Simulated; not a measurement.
# Two runs on Al

System: Al (2 atoms in the cell).
Method of run A: DFT PBEsol, scalar-relativistic, plane waves, PAW, no spin polarisation.

The structure derives from a Materials Project entry. Text and figures count atoms from 1; the logs count them from 0 in places.

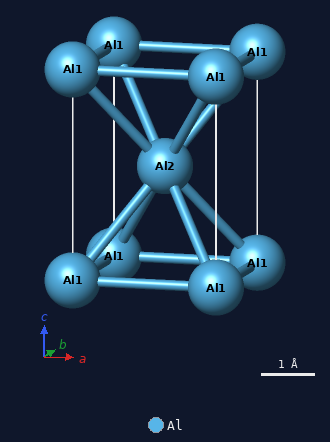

Fig. 1: The input geometry (ball-and-stick view of the cell of the calculation, seen slightly off an axis; atoms are numbered from 1 in the order of the input).

### Input, run A
```yaml
crystal:
  lattice:
    - [2.0076963, 2.0076963, 0.0]
    - [-2.0076963, 2.0076963, 0.0]
    - [0.0, 0.0, 4.0756234891]
  atoms:
    - { symbol: Al, position: [0.0, 0.0, 0.0] }
    - { symbol: Al, position: [0.5, 0.5, 0.5] }
basis:
  ecutwfc: 420
kpoints:
  mp_grid: { grid: [18, 18, 14] }
hamiltonian:
  xc: pbesol
scf:
  occupations: { method: gaussian, width: 0.1 }
output:
  forces: true
  stress: true
  eigenvalues: true
```

Command:
```bash
dft run input.yaml --threads 1 --pin off --max-ram 2560MiB --backend cpu --events-out ev --progress --plain --runs-dir out
```

Hardware: 1 thread of Arm Neoverse V1, 24 GiB of memory available, shared host.

### Output, shortened to warnings, some set-up lines, iterations and results (run A)
```
Basis set: ecut = 420 eV, 673 PW (Γ), exchange–correlation on 40×40×60 points (8 copies of the dense FFT grid, shifted against one another)
Symmetry: 32 space group operations
k-points: 440 of 4536
Initial density: superposition of atomic densities (neutral atoms: chi_scale 0, normalization atom), corrected by the library's trained network
[...]
SCF iter   1: F=—  HF=-1049.095444 eV  |F-HF|=—  |Δ(HF+E_count)|=         —  Δρ=6.56e-4  dr2=5.20e-5  ethr=1.77e-3  ⟨swp⟩=5.1  Hψ=24778  notcnv=0
SCF iter   2: F=—  HF=-1049.095584 eV  |F-HF|=—  |Δ(HF+E_count)|=   1.40e-4  Δρ=3.68e-4  dr2=1.79e-5  ethr=8.66e-7  ⟨swp⟩=1.7  Hψ=7158  notcnv=0
SCF iter   3: F=—  HF=-1049.095598 eV  |F-HF|=—  |Δ(HF+E_count)|=   1.39e-5  Δρ=2.56e-5  dr2=1.95e-7  ethr=2.98e-7  ⟨swp⟩=1.0  Hψ=2986  notcnv=0
SCF iter   4: F=-1049.095598 eV  HF=-1049.095598 eV  |F-HF|=4.32e-9  |Δ(HF+E_count)|=   1.02e-7  Δρ=4.25e-6  dr2=6.42e-9  ethr=3.25e-9  ⟨swp⟩=2.1  Hψ=4318  notcnv=0
SCF iter   5: F=-1049.095598 eV  HF=-1049.095598 eV  |F-HF|=2.41e-10  |Δ(HF+E_count)|=   3.61e-9  Δρ=9.93e-7  dr2=3.39e-10  ethr=1.07e-10  ⟨swp⟩=1.7  Hψ=3699  notcnv=0
SCF iter   6: F=-1049.095598 eV  HF=-1049.095598 eV  |F-HF|=0.00e0  |Δ(HF+E_count)|=  2.12e-10  Δρ=1.23e-8  dr2=2.10e-14  ethr=5.65e-12  ⟨swp⟩=1.5  Hψ=10200  notcnv=0
SCF 1 converged in 6 iterations: F = -1049.095598 eV  dr2 = 2.10e-14
SCF converged after 6 iterations
Free energy (F): -1049.095598 eV
Harris-Foulkes:  -1049.095598 eV  (|F-HF|=0.00e0)
Internal energy: -1049.091523 eV  (E = F + TS)
E sigma→0 (E₀):  -1049.093560 eV
Entropy (-TS):   -0.004075 eV (-2.038 meV/atom)
Fermi energy:    7.936189 eV
--- Per-component energies (eV) ---
  E_band       = 20.990455
  E_kinetic    = 45.780242
  E_local      = 19.670138  (includes V_loc(G=0)·N_el)
  E_nonlocal   = 20.717747
  E_hartree    = 0.208092
  E_xc         = -78.842470
  E_vxc        = -58.364988  (∫ρ·V_xc dr)
  E_paw        = -909.420223  (= ΣΔE_a)
  E_vpaw       = -7.228862  (= ΣTr[D̂ρ^β])
  E_aug_tail   = -0.000005  (compensation charges beyond the density's cutoff)
  E_ewald      = -147.243321
  E_core_change = 0.038278  (= ΣΔE_core)
  E_smearing   = -0.004075  (= −TS)
  E_closure    = 0.000000  (closes the sum)
  Σ components = -1049.095598   (vs F -1049.095598, Δ=0.00e0)
--- Forces (eV/Å), atoms counted from 1 ---
  atom   1  Al     0.00000000     0.00000000     0.00000000
  atom   2  Al     0.00000000    -0.00000000     0.00000000
  max |Σ_I F_I| component: 1.95e-31 eV/Å
--- Stress (GPa, compression-positive) ---
       -0.931746       0.000000       0.000000
       -0.000000      -0.931746       0.000000
        0.000000       0.000000      -1.941169
  P = ⅓ Tr σ = -1.2682 GPa (-12.682 kbar)
```

The input of run B differs as follows (lines with − go, lines with + come):
```diff
-basis:
-  ecutwfc: 420
-  xc: pbesol
+  xc: lda
```

Predict how the results change.

The total energies belong to different methods, so their difference says nothing on which is more stable or more accurate. The pressure goes from −1.27 to −3.02 GPa. The functional changes from PBEsol to LDA. The number of SCF iterations is the same.

### Output, shortened to warnings, some set-up lines, iterations and results (run B)
```
Basis set: ecut = 420 eV, 673 PW (Γ)
Symmetry: 32 space group operations
k-points: 440 of 4536
Initial density: superposition of atomic densities (neutral atoms: chi_scale 0, normalization atom), corrected by the library's trained network
[...]
SCF iter   1: F=—  HF=-1025.745573 eV  |F-HF|=—  |Δ(HF+E_count)|=         —  Δρ=3.30e-3  dr2=3.40e-3  ethr=1.77e-3  ⟨swp⟩=5.1  Hψ=25119  notcnv=0
SCF iter   2: F=—  HF=-1025.744769 eV  |F-HF|=—  |Δ(HF+E_count)|=   8.04e-4  Δρ=2.03e-3  dr2=1.35e-3  ethr=5.67e-5  ⟨swp⟩=1.0  Hψ=6606  notcnv=0
SCF iter   3: F=—  HF=-1025.744216 eV  |F-HF|=—  |Δ(HF+E_count)|=   5.53e-4  Δρ=9.75e-5  dr2=2.45e-6  ethr=2.25e-5  ⟨swp⟩=2.0  Hψ=4249  notcnv=0
SCF iter   4: F=—  HF=-1025.744214 eV  |F-HF|=—  |Δ(HF+E_count)|=   2.60e-6  Δρ=6.20e-6  dr2=1.17e-8  ethr=4.08e-8  ⟨swp⟩=1.3  Hψ=3291  notcnv=0
SCF iter   5: F=-1025.744214 eV  HF=-1025.744214 eV  |F-HF|=1.23e-11  |Δ(HF+E_count)|=   6.43e-9  Δρ=2.37e-7  dr2=1.22e-11  ethr=1.95e-10  ⟨swp⟩=2.1  Hψ=4276  notcnv=0
SCF iter   6: F=-1025.744214 eV  HF=-1025.744214 eV  |F-HF|=6.82e-13  |Δ(HF+E_count)|=  1.23e-11  Δρ=2.56e-8  dr2=1.66e-13  ethr=1.00e-12  ⟨swp⟩=1.7  Hψ=8880  notcnv=0
SCF 1 converged in 6 iterations: F = -1025.744214 eV  dr2 = 1.66e-13
SCF converged after 6 iterations
Free energy (F): -1025.744214 eV
Harris-Foulkes:  -1025.744214 eV  (|F-HF|=6.82e-13)
Internal energy: -1025.739954 eV  (E = F + TS)
E sigma→0 (E₀):  -1025.742084 eV
Entropy (-TS):   -0.004260 eV (-2.130 meV/atom)
Fermi energy:    7.785867 eV
--- Per-component energies (eV) ---
  E_band       = 20.191347
  E_kinetic    = 45.807574
  E_local      = 18.675473  (includes V_loc(G=0)·N_el)
  E_nonlocal   = 21.901075
  E_hartree    = 0.202703
  E_xc         = -78.710355
  E_vxc        = -58.646395  (∫ρ·V_xc dr)
  E_paw        = -886.484528  (= ΣΔE_a)
  E_vpaw       = -7.951778  (= ΣTr[D̂ρ^β])
  E_aug_tail   = -0.000008  (compensation charges beyond the density's cutoff)
  E_ewald      = -147.243321
  E_core_change = 0.111433  (= ΣΔE_core)
  E_smearing   = -0.004260  (= −TS)
  E_closure    = 0.000000  (closes the sum)
  Σ components = -1025.744214   (vs F -1025.744214, Δ=0.00e0)
--- Forces (eV/Å), atoms counted from 1 ---
  atom   1  Al     0.00000000     0.00000000     0.00000000
  atom   2  Al     0.00000000     0.00000000     0.00000000
  max |Σ_I F_I| component: 1.99e-31 eV/Å
--- Stress (GPa, compression-positive) ---
       -2.720900      -0.000000       0.000000
       -0.000000      -2.720900       0.000000
        0.000000       0.000000      -3.632154
  P = ⅓ Tr σ = -3.0247 GPa (-30.247 kbar)
```

### The two runs side by side

| quantity | run A | run B |
| --- | --- | --- |
| outcome | converged | converged |
| free energy per atom (eV) | −524.5478 | −512.8721 |
| energy per atom, smearing taken to zero (eV) | −524.5468 | −512.8710 |
| gap on the mesh (eV) | 0.00 | 0.00 |
| pressure (GPa) | −1.27 | −3.02 |
| largest force (eV/Å) | 0.000 | 0.000 |
| SCF iterations | 6 | 6 |
| irreducible k-points | 440 | 440 |
| plane waves at Γ | 673 | 673 |
| wall time (shared host) | 5.4 s | 5.3 s |
